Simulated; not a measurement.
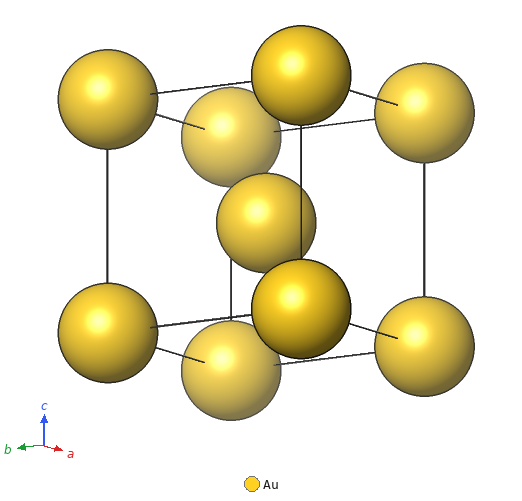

The structure above is drawn in spheres-only style and viewed from a general direction. The frame is the conventional unit cell; atoms at its boundary are shown with their periodic copies.

Size of the cell: a = 3.45 Å, b = 3.45 Å, c = 3.58 Å, α = 90.00°, β = 90.00°, γ = 90.00°.

Q: How many atoms make up the cell?

A: 2 (gold), counting shared atoms by their share.

Q: Give the crystal system and centring.

A: Body-centred tetragonal.

Q: Space group?

A: I4/mmm (No. 139), with Au on 2a.

The model was built from a structure listed in the Materials Project. The cell was then strained or its atoms displaced on purpose. It was the input of a calculation with the program.

At this level of theory the cell isn't at rest (stretched, at -16 GPa), so its distances can differ from those at equilibrium, the more so the softer the solid.

The r2SCAN single point behind this took 15 s of wall time on one thread of AMD EPYC 9R45 (Zen 5), with a peak memory of 0.69 GiB. The host was shared, so the time is rough. The program was a development build.
